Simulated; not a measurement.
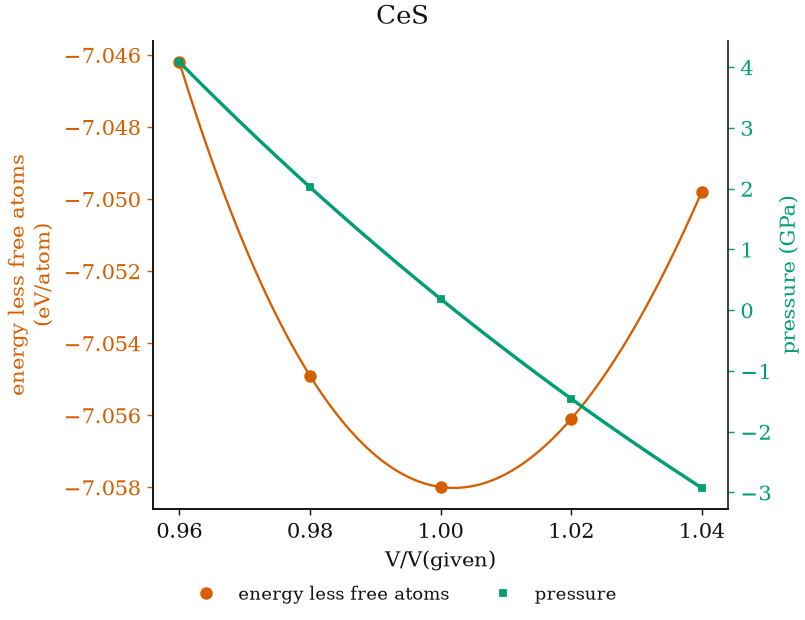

The picture above shows the energy less free atoms and pressure against V/V(given) for CeS, space group Fm-3m (No. 225).

Cell as given: a = 4.019 Å, b = 4.019 Å, c = 4.019 Å, α = 60.00°, β = 60.00°, γ = 60.00°; 2 atoms.

Calculation: periodic Kohn-Sham DFT of a crystal at fixed atoms, scaled to the stated factor times the given cell; pressure positive in compression, energy less spherical unpolarised free atoms. Level: PBE.

method all-electron LAPW; relativity scalar; k mesh 10×10×10; occupations Fermi–Dirac; smearing width 0.03 eV; basis error target 0.25 (meV/atom); nucleus Gaussian.

V(given) is 22.95 Å³/atom.

Give the values behind the plot as a table.

```json
{"V/V(given)": "0.96", "energy less free atoms (eV/atom)": "-7.0462", "pressure (GPa)": "4.083"}
{"V/V(given)": "0.98", "energy less free atoms (eV/atom)": "-7.0549", "pressure (GPa)": "2.024"}
{"V/V(given)": "1.00", "energy less free atoms (eV/atom)": "-7.0580", "pressure (GPa)": "0.185"}
{"V/V(given)": "1.02", "energy less free atoms (eV/atom)": "-7.0561", "pressure (GPa)": "-1.459"}
{"V/V(given)": "1.04", "energy less free atoms (eV/atom)": "-7.0498", "pressure (GPa)": "-2.926"}
```

Limits of the calculation: no spin-orbit coupling on heavy atoms; open f shell, the state may not be the lowest.

Timing: 5 timed runs behind this (inputs of 2 atoms) needed 11 to 22 s of wall time each (median 11 s), on one thread (processor not recorded). Launch command: `dft run input.yaml --threads 1 --pin off --max-ram 3072MiB --backend cpu --events-out ev --progress --plain --runs-dir out`. The program was a development build.
